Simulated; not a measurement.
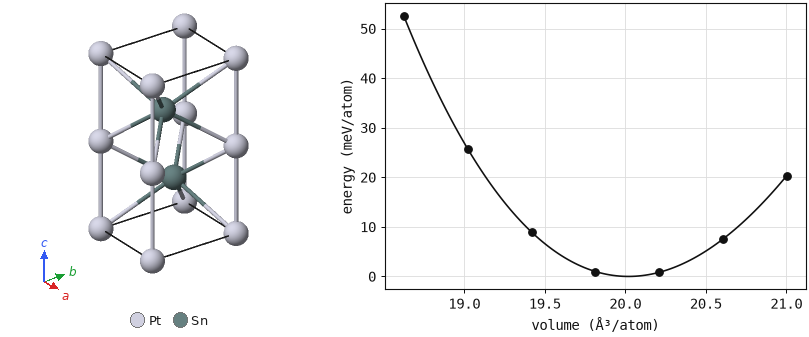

The plot gives the computed energy against volume for SnPt, space group P6_3/mmc (No. 194). The conventional cell is drawn beside the plot.

Starting cell:
```
CELL_PARAMETERS angstrom
4.10140 0.00000 0.00000
-2.05070 3.55192 0.00000
0.00000 0.00000 5.44050
ATOMIC_POSITIONS crystal
Pt 0.00000 0.00000 0.50000
Pt 0.00000 0.00000 0.00000
Sn 0.66667 0.33333 0.75000
Sn 0.33333 0.66667 0.25000
```

Calculation: plane-wave DFT, no spin polarisation; energies at scaled volumes of the given cell, shape and fractions fixed, counted from the fit's minimum, third-order Birch-Murnaghan fit. Level: PBEsol.

- k mesh: 8×8×5
- occupations: Fermi–Dirac
- smearing width: 0.05 eV
- potentials: built-in PAW
- wave cutoff: 420 eV
- density cutoff: 1680 eV

This calculation gives: equilibrium volume 20.02 Å³/atom and bulk modulus 149 GPa.

Now the level changes from PBEsol to LDA. What happens?

The equilibrium volume falls from 20.02 to 19.59 Å³/atom (−2.1 %) and the bulk modulus rises from 149 to 159 GPa (+6.7 %).

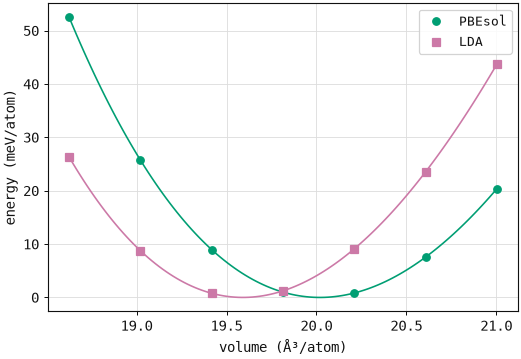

The two results together.

For both, limits of the calculation: spin-orbit coupling left out, heavy elements; shape and atomic fractions are frozen while scaling, which makes layered, chain and framework solids too stiff.

V0 and the bulk modulus come from third-order Birch–Murnaghan fits.

Wall times with 4 atoms in the input: LDA single point (7 runs), 3.2 to 4.4 s each; PBEsol single point (7 runs), 3.4 to 5 s each; LDA equation of state, 26 s; PBEsol equation of state, 28 s. They ran on one thread of Intel Xeon at 2.3 GHz. The times give a sense of scale, and aren't a controlled comparison. The hosts were shared with other jobs. The program was a development build.
